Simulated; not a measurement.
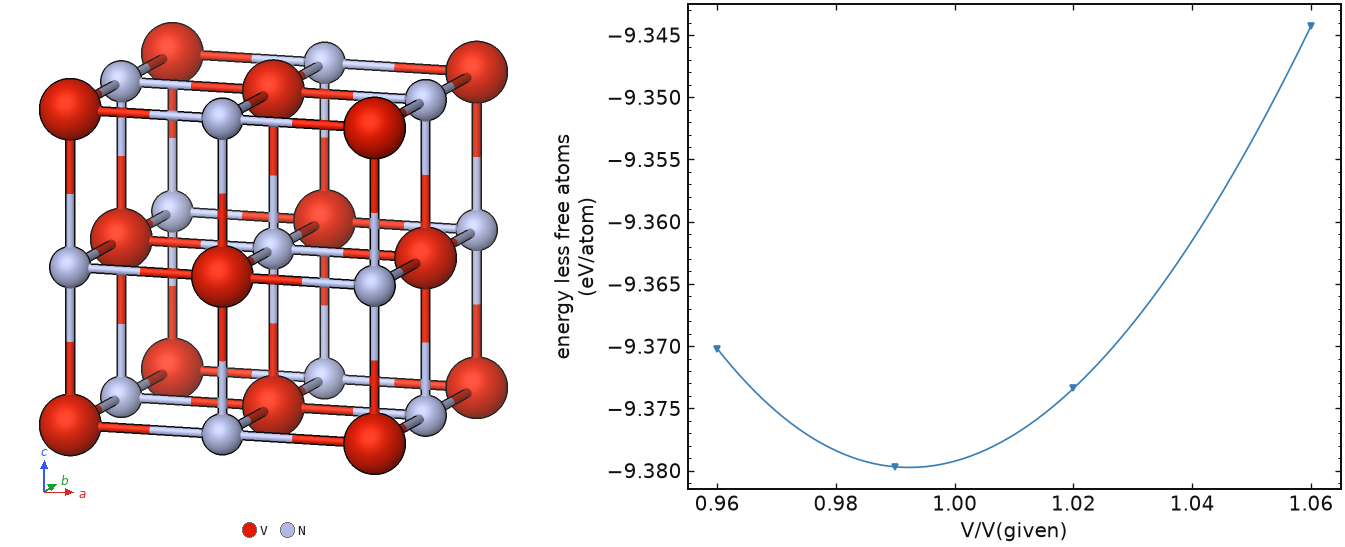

The picture above shows the energy less free atoms against V/V(given) for VN, space group Fm-3m (No. 225). The conventional cell is drawn beside the plot.

Structure:
```
CELL_PARAMETERS angstrom
0.00000 2.06400 2.06400
2.06400 0.00000 2.06400
2.06400 2.06400 0.00000
ATOMIC_POSITIONS crystal
V 0.00000 0.00000 0.00000
N 0.50000 0.50000 0.50000
```

Calculation: periodic Kohn-Sham DFT of a crystal at fixed atoms, scaled to the stated factor times the given cell, energy less spherical unpolarised free atoms. Level: PBE, collinear spin. The state reached is without moments.

```json
{"setting": "method", "value": "all-electron LAPW"}
{"setting": "relativity", "value": "scalar"}
{"setting": "k mesh", "value": "14×14×14"}
{"setting": "occupations", "value": "Fermi–Dirac"}
{"setting": "smearing width", "value": "0.08 eV"}
{"setting": "basis error target", "value": "1 (meV/atom)"}
{"setting": "nucleus", "value": "Gaussian"}
```

V(given) is 8.79 Å³/atom.

> At which V/V(given) is the energy less free atoms least?

The lowest computed point is at V/V(given) 0.99 (−9.3797 eV/atom).

Cost: 4 timed runs behind this (inputs of 2 atoms) took 41 to 52 s of wall time each, on one thread of Intel Xeon Platinum 8488C (Sapphire Rapids). Launch command: `dft run input.yaml --threads 1 --pin off --max-ram 3072MiB --backend cpu --events-out ev --progress --plain --runs-dir out`. The hosts were shared, so the times are rough. The program was a development build.
